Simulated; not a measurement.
Run report: Bi$_{2}$Se$_{3}$, band-structure calculation

Bi$_{2}$Se$_{3}$ (R-3m, 5 atoms in the cell), computed with DFT, PBE, all-electron LAPW, scalar-relativistic, no spin polarisation.

The structure derives from an entry of the Crystallography Open Database. It belongs to a series of runs on one base structure; here: equal xx and yy strain of -3 %. Figures and captions count atoms from 1; the log counts them from 0 in places.

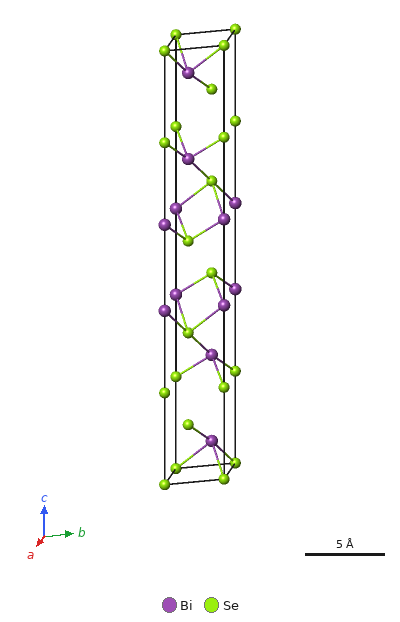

*The input geometry (ball-and-stick view of the cell 3 times as large as that of the calculation, set on its symmetry axes, seen slightly off an axis).*

Near neighbours in the crystal (not all of them lie inside the picture): Bi has 6 Se at 2.79 to 3.02 Å; Se has 6 Bi at 3.02 Å; Se has 3 Bi at 2.79 Å.

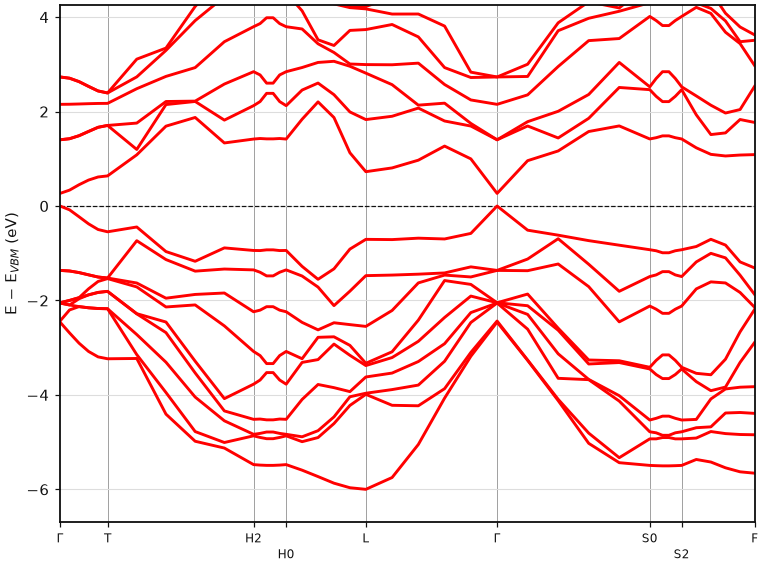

*Band structure along Γ–T–H2–H0–L–Γ–S0–S2–F, with energies from the valence-band top.*

There is a gap of 0.27 eV on this path, direct, at Γ.

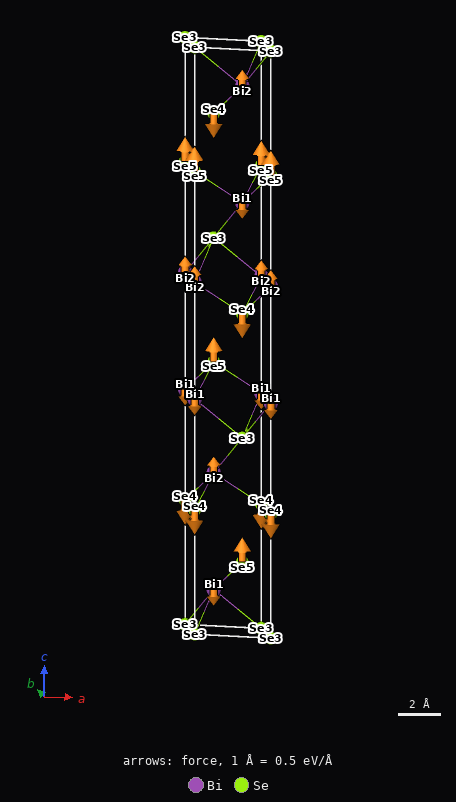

*Forces on the atoms as orange arrows (ball-and-stick view of the cell 3 times as large as that of the calculation, set on its symmetry axes, seen at an oblique angle; atoms are numbered from 1 in the order of the input).*

The largest act on Se4, Se5 (0.64 eV/Å); Bi1, Bi2 (0.43 eV/Å). The geometry is not a stationary point of this energy.

The input that produced these results follows, with the program's output.

Input file:
```yaml
crystal:
  lattice:
    - [2.0093543179, 1.1601012563, 9.54533]
    - [-2.0093543179, 1.1601012563, 9.54533]
    - [0.0, -2.3202025127, 9.54533]
  atoms:
    - { symbol: Bi, position: [0.4008, 0.4008, 0.4008] }
    - { symbol: Bi, position: [0.5992, 0.5992, 0.5992] }
    - { symbol: Se, position: [0.0, 0.0, 0.0] }
    - { symbol: Se, position: [0.2117, 0.2117, 0.2117] }
    - { symbol: Se, position: [0.7883, 0.7883, 0.7883] }
kpoints:
  mp_grid: { grid: [6, 6, 6] }
  band_path:
    path:
      - [0.0, 0.0, 0.0]
      - [0.5, 0.5, 0.5]
      - [0.823486, 0.176514, 0.5]
      - [0.5, -0.176514, 0.176514]
      - [0.5, 0.0, 0.0]
      - [0.0, 0.0, 0.0]
      - [0.338257, -0.338257, 0.0]
      - [0.661743, 0.0, 0.338257]
      - [0.5, 0.0, 0.5]
    npoints: 5
scf:
  occupations: { method: fermi_dirac, width: 0.03 }
hamiltonian:
  xc: pbe
  pseudopotentials: { kind: all_electron, lapw: { basis_error: 0.0005 } }
output:
  forces: true
  stress: true
  eigenvalues: true
```

Run as:
```bash
dft run input.yaml --threads 2 --pin off --max-ram 6144MiB --backend cpu --events-out ev --progress --plain --runs-dir out
```

Log:
```
LAPW: plane waves up to 8.245 Å⁻¹, error target 5.0e-4 eV per atom; small_component_spin mean_spin; Se in spheres of 1.329 Å, 24 of its electrons in bands, Dirac shells []; Bi in spheres of 1.462 Å, 37 of its electrons in bands, Dirac shells [] (how accurate: hamiltonian.pseudopotentials.lapw.basis_error, Limitations)
Engine: dft, x86_64-unknown-linux-gnu
Pseudopotentials: kind: all_electron
Pseudopotential: Bi, LAPW, valence charge 37, lapw/all_electron/scalar/gaussian/Bi, Koelling and Harmon's equation, gaussian nucleus
Pseudopotential: Se, LAPW, valence charge 24, lapw/all_electron/scalar/gaussian/Se, Koelling and Harmon's equation, gaussian nucleus
Functional definition: PBE
  parameter kappa = 0.804
  parameter beta = 0.06672455060314922
  exchange = pbe_x(kappa = kappa, mu = beta*pi^2/3)
  correlation = pbe_c(beta = beta)
Crystal: 5 atoms, lattice volume = 133.504 Å³
Basis set: ecut = 258.9987081423527 eV, 1255 PW (Γ), FFT grids on a1−a3, a2−a3, a3, exchange–correlation at level 2
Bands: 88, of which v1, the nominal top of the filled ones, is band 73 counted from 1 (72 counted from 0)
Symmetry: 12 space group operations
Space group: R-3m (ITA 166), of the structure as read, at distance tolerance 5.1e-5 Å
k-points: 32 of 216
Non-local potential: Bi, projectors of the file, none
Non-local potential: Se, projectors of the file, none
Initial density: superposition of atomic densities (chi_scale 0.1, normalization cell, long waves kept (reshape's long-wave potential 0.94 eV rms))
Initial wavefunctions: plane waves of lowest kinetic energy (no species holds an atomic orbital)
Functional: x = pbe(κ = 0.804, μ = 0.2195149727645171), c = pbe(β = 0.06672455060314922)
iter 1 solved again at ethr=1.89e-3 eV; its pass at ethr=1.00e-1 eV (dr2=2.76e0 eV) is discarded
SCF iter   1: F=—  HF=-1369791.280611 eV  |F-HF|=—  |Δ(HF+E_count)|=         —  Δρ=2.82e-2  dr2=2.76e0  ethr=1.89e-3  ⟨swp⟩=2.0  Hψ=17326  notcnv=0
preconditioner: auto → Resta (q_TF=auto, 2.769 Å⁻¹)  ε∞=2.4  [insulator: Δε(μ)=0.652 eV  Ē_g=19.070 eV  σ=0.030 eV  W_gap=1.00  n_scr=44 (ndim 8)  ℏωp=22.3 eV  f_vac=0.119  D(μ)=0.00/eV (n_scr^D=0)  ε∞_Penn≈2.4]
SCF iter   2: F=—  HF=-1369790.641630 eV  |F-HF|=—  |Δ(HF+E_count)|=   6.39e-1  Δρ=1.06e-2  dr2=7.14e-1  ethr=1.89e-3  ⟨swp⟩=2.9  Hψ=8848  notcnv=0
SCF iter   3: F=—  HF=-1369790.607491 eV  |F-HF|=—  |Δ(HF+E_count)|=   3.41e-2  Δρ=8.40e-3  dr2=4.14e-1  ethr=4.89e-4  ⟨swp⟩=2.8  Hψ=8743  notcnv=0
iter 4 solved again at ethr=2.29e-5 eV; its pass at ethr=2.83e-4 eV (dr2=3.34e-2 eV) is discarded
SCF iter   4: F=—  HF=-1369790.563938 eV  |F-HF|=—  |Δ(HF+E_count)|=   4.36e-2  Δρ=3.81e-3  dr2=3.34e-2  ethr=2.29e-5  ⟨swp⟩=2.0  Hψ=14066  notcnv=0
SCF iter   5: F=—  HF=-1369790.570002 eV  |F-HF|=—  |Δ(HF+E_count)|=         —  Δρ=7.02e-4  dr2=7.33e-4  ethr=2.29e-5  ⟨swp⟩=2.0  Hψ=8520  notcnv=0
the basis was enlarged: its passes take 708.9 KiB over the memory plan, 2 of 2 planned eigensolver slots
SCF iter   6: F=—  HF=-1369790.569966 eV  |F-HF|=—  |Δ(HF+E_count)|=   3.66e-5  Δρ=2.25e-4  dr2=7.13e-5  ethr=5.02e-7  ⟨swp⟩=3.0  Hψ=8412  notcnv=0
SCF iter   7: F=—  HF=-1369790.570068 eV  |F-HF|=—  |Δ(HF+E_count)|=   1.02e-4  Δρ=6.48e-5  dr2=8.39e-6  ethr=4.88e-8  ⟨swp⟩=3.0  Hψ=8632  notcnv=0
SCF iter   8: F=—  HF=-1369790.570081 eV  |F-HF|=—  |Δ(HF+E_count)|=   1.33e-5  Δρ=2.14e-5  dr2=9.85e-7  ethr=5.75e-9  ⟨swp⟩=3.0  Hψ=8662  notcnv=0
SCF iter   9: F=-1369790.570082 eV  HF=-1369790.570082 eV  |F-HF|=7.17e-8  |Δ(HF+E_count)|=   7.35e-7  Δρ=6.19e-6  dr2=9.26e-8  ethr=6.75e-10  ⟨swp⟩=3.0  Hψ=8649  notcnv=0
SCF 1 converged in 9 iterations: F = -1369790.570082 eV  dr2 = 9.26e-8
NSCF: frozen V_eff on 41 k-points
SCF converged after 9 iterations
Free energy (F): -1369790.570082 eV
Harris-Foulkes:  -1369790.570082 eV  (|F-HF|=7.17e-8)
Internal energy: -1369790.570046 eV  (E = F + TS)
E sigma→0 (E₀):  -1369790.570064 eV
Entropy (-TS):   -0.000036 eV (-0.007 meV/atom)
Fermi energy:    12.553467 eV
--- Per-component energies (eV) ---
  E_band       = -10036.454210
  E_kinetic    = 1559167.473869
  E_xc         = -28800.864683
  E_electrostatic = -2900157.179232  (all electrons and nuclei)
  E_smearing   = -0.000036  (= −TS)
  E_closure    = 0.000000  (closes the sum)
  E_atoms      = -1369770.729826  (free atoms, spherical and without spin; not in F)
  Σ components = -1369790.570082   (vs F -1369790.570082, Δ=0.00e0)
  Basis errors (estimates in eV, not in F): energy 2.3e-4 per atom: plane waves 2.0e-4 (1.1e-4 summed), levels above the bands 2.0e-126, relativity 7.0e-8, radial functions 2.1e-5, core shells 1.6e-7; eigenvalues (radial functions only) 8.7e-7; not estimated: angular momenta, meshes, grids; target (lapw.basis_error) 5.0e-4; muffin-tin radii Se 1.329 Å, Bi 1.462 Å
--- Forces (eV/Å), atoms counted from 1 ---
  atom   1  Bi     0.00000000     0.00000000    -0.42544543
  atom   2  Bi    -0.00000000    -0.00000000     0.42544543
  atom   3  Se     0.00000000     0.00000000     0.00000000
  atom   4  Se    -0.00000000     0.00000000    -0.63853187
  atom   5  Se     0.00000000    -0.00000000     0.63853187
  max |Σ_I F_I| component: 1.11e-16 eV/Å
--- Stress (GPa, compression-positive) ---
        7.660182       0.000000       0.000000
        0.000000       7.660182       0.000000
        0.000000       0.000000       6.403403
  P = ⅓ Tr σ = 7.2413 GPa (72.413 kbar)
--- Band table (eV; the first three rows and the last of 32) ---
  k-point 0: bands = ["-195.5442", "-195.5442", "-195.3688", "-141.2035", "-141.2035", "-136.3156", "-136.3156", "-136.3128", "-136.3128", "-136.3128", "-136.3128", "-136.3125", "-136.3125", "-136.3104", "-136.3104", "-136.3104", "-136.3104", "-136.3104", "-136.3104", "-135.0113", "-135.0113", "-135.0110", "-135.0110", "-135.0110", "-135.0110", "-134.8654", "-134.8213", "-134.8213", "-79.4729", "-79.4729", "-79.4729", "-79.4729", "-79.4667", "-79.4667", "-35.2286", "-35.2286", "-35.2275", "-35.2275", "-35.2253", "-35.2253", "-35.2251", "-35.2251", "-35.2251", "-35.2249", "-35.0743", "-35.0646", "-35.0646", "-35.0289", "-35.0289", "-10.8978", "-10.8978", "-10.8956", "-10.8956", "-10.8755", "-10.8723", "-10.8626", "-10.8626", "-10.8597", "-10.8597", "-2.6407", "-1.8978", "-0.8946", "2.6673", "3.5505", "9.9612", "9.9845", "10.3659", "10.3659", "10.3715", "10.3715", "11.0566", "11.0566", "12.4200", "12.6873", "13.8227", "13.8227", "14.5732", "15.1528", "15.1528", "17.9344", "19.3827", "19.3827", "19.4504", "19.7313", "20.1646", "20.1646", "21.0751", "21.0751"]
  k-point 1: bands = ["-195.5442", "-195.5442", "-195.3688", "-141.2035", "-141.2035", "-136.3156", "-136.3156", "-136.3128", "-136.3128", "-136.3128", "-136.3128", "-136.3125", "-136.3125", "-136.3104", "-136.3104", "-136.3104", "-136.3104", "-136.3104", "-136.3104", "-135.0113", "-135.0113", "-135.0110", "-135.0110", "-135.0110", "-135.0110", "-134.8654", "-134.8213", "-134.8213", "-79.4729", "-79.4729", "-79.4729", "-79.4729", "-79.4667", "-79.4667", "-35.2286", "-35.2286", "-35.2276", "-35.2275", "-35.2253", "-35.2253", "-35.2251", "-35.2251", "-35.2250", "-35.2249", "-35.0743", "-35.0647", "-35.0646", "-35.0289", "-35.0289", "-10.9036", "-10.9004", "-10.8893", "-10.8871", "-10.8714", "-10.8676", "-10.8666", "-10.8634", "-10.8632", "-10.8595", "-2.3623", "-1.6541", "-0.7203", "2.5170", "3.2772", "8.6734", "8.7676", "9.4250", "9.6506", "10.2398", "10.9367", "10.9488", "11.1514", "11.6172", "13.7865", "14.1660", "14.5219", "14.7293", "15.2118", "15.9323", "17.3382", "18.3127", "19.6264", "19.6544", "20.1643", "20.3770", "20.6771", "21.5141", "22.2361"]
  k-point 2: bands = ["-195.5442", "-195.5442", "-195.3688", "-141.2035", "-141.2035", "-136.3156", "-136.3156", "-136.3128", "-136.3128", "-136.3128", "-136.3128", "-136.3125", "-136.3125", "-136.3104", "-136.3104", "-136.3104", "-136.3104", "-136.3104", "-136.3104", "-135.0113", "-135.0113", "-135.0110", "-135.0110", "-135.0110", "-135.0110", "-134.8654", "-134.8213", "-134.8213", "-79.4729", "-79.4729", "-79.4729", "-79.4729", "-79.4667", "-79.4667", "-35.2285", "-35.2284", "-35.2278", "-35.2275", "-35.2254", "-35.2252", "-35.2251", "-35.2250", "-35.2249", "-35.2248", "-35.0742", "-35.0647", "-35.0646", "-35.0289", "-35.0287", "-10.9181", "-10.9127", "-10.8791", "-10.8779", "-10.8746", "-10.8741", "-10.8579", "-10.8557", "-10.8553", "-10.8521", "-1.5783", "-1.0416", "-0.3555", "1.8604", "2.5195", "7.0944", "8.1555", "8.5632", "9.0285", "9.4182", "9.7564", "10.6129", "10.9722", "11.7199", "13.3334", "14.4305", "14.6908", "15.4555", "16.1961", "16.4088", "16.9408", "18.7661", "19.6745", "21.0223", "21.1373", "21.3880", "21.5617", "22.2100", "23.2733"]
  k-point 31: bands = ["-195.5442", "-195.5442", "-195.3688", "-141.2035", "-141.2035", "-136.3156", "-136.3156", "-136.3128", "-136.3128", "-136.3128", "-136.3128", "-136.3125", "-136.3125", "-136.3104", "-136.3104", "-136.3104", "-136.3104", "-136.3104", "-136.3104", "-135.0113", "-135.0113", "-135.0110", "-135.0110", "-135.0110", "-135.0110", "-134.8654", "-134.8213", "-134.8213", "-79.4729", "-79.4729", "-79.4729", "-79.4729", "-79.4667", "-79.4667", "-35.2286", "-35.2286", "-35.2275", "-35.2275", "-35.2253", "-35.2253", "-35.2251", "-35.2251", "-35.2251", "-35.2249", "-35.0743", "-35.0646", "-35.0646", "-35.0289", "-35.0289", "-10.8978", "-10.8978", "-10.8956", "-10.8956", "-10.8753", "-10.8725", "-10.8626", "-10.8626", "-10.8597", "-10.8597", "-2.4747", "-2.2357", "-0.5908", "2.1415", "4.0447", "9.1853", "10.2447", "10.2447", "10.6127", "10.6127", "10.8830", "10.8952", "10.8952", "11.8742", "13.0578", "14.1264", "14.1264", "14.5938", "14.8140", "14.8140", "17.8578", "19.0617", "19.0617", "19.3612", "19.6878", "20.6820", "21.3010", "21.3010", "21.4717"]
```

Key numbers:

```tsv
quantity	value
outcome	converged
space group (tolerance 0.01 Å)	R-3m (166)
electrons in bands (core shells apart)	146
free energy	−1369790.5701 eV
Fermi energy	12.553 eV
pressure	7.24 GPa
electronic character	gap of 0.27 eV
largest force (length of the vector)	0.639 eV/Å
hardware	2 threads of Intel Xeon (Granite Rapids), 64 GiB of memory available, shared host
wall time	31 s (CPU time 62 s)
peak memory	0.86 GiB
```

Remarks:

Spin–orbit coupling is left out, which matters for Bi. The cell is under a pressure of 7.2 GPa at this level, so it is not at its equilibrium volume.
